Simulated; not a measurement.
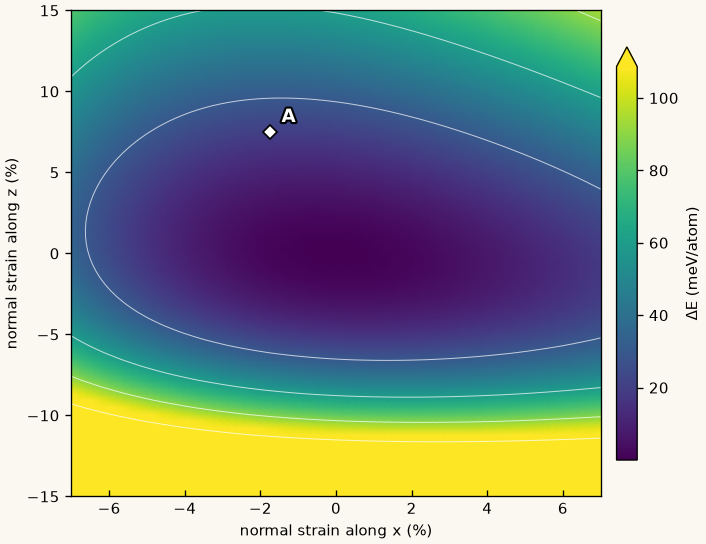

KF (Fm-3m, No. 225; 2 atoms in the cell). The energy is mapped over two homogeneous strains (x, y and z along the cube axes). The first coordinate is: normal strain along x; the second: normal strain along z. Nothing is relaxed (symmetry fixes all fractional coordinates). The grid has 9 × 9 points. Points are written as (first, second). Energies are in meV/atom, from the lowest grid point. The calculation used DFT LDA, scalar-relativistic, plane waves, PAW. Settings: cutoff 520 eV, k-mesh 8×8×8, gaussian smearing 0.05 eV, no spin polarisation.

The picture shows a smooth colour map with a few white contour lines, one colour for all values above the top of the scale, the point A. Between grid points the surface is interpolated.

Which way does the force act at A, and how strong is it?

A, at (−1.75 %, 7.50 %), is not a stationary point. The computed force is 0.69 meV/atom for each 1 % towards larger values of normal strain along x and 4.4 meV/atom for each 1 % towards smaller values of normal strain along z.

The run behind this (2 atoms in its input) needed 2.9 min (wall time) on one thread of Arm Neoverse V2. The command was `dft run input.yaml --threads 1 --pin off --max-ram 2048MiB --backend cpu --events-out ev --progress --plain --runs-dir out`. The host was shared, and the program was a development build.
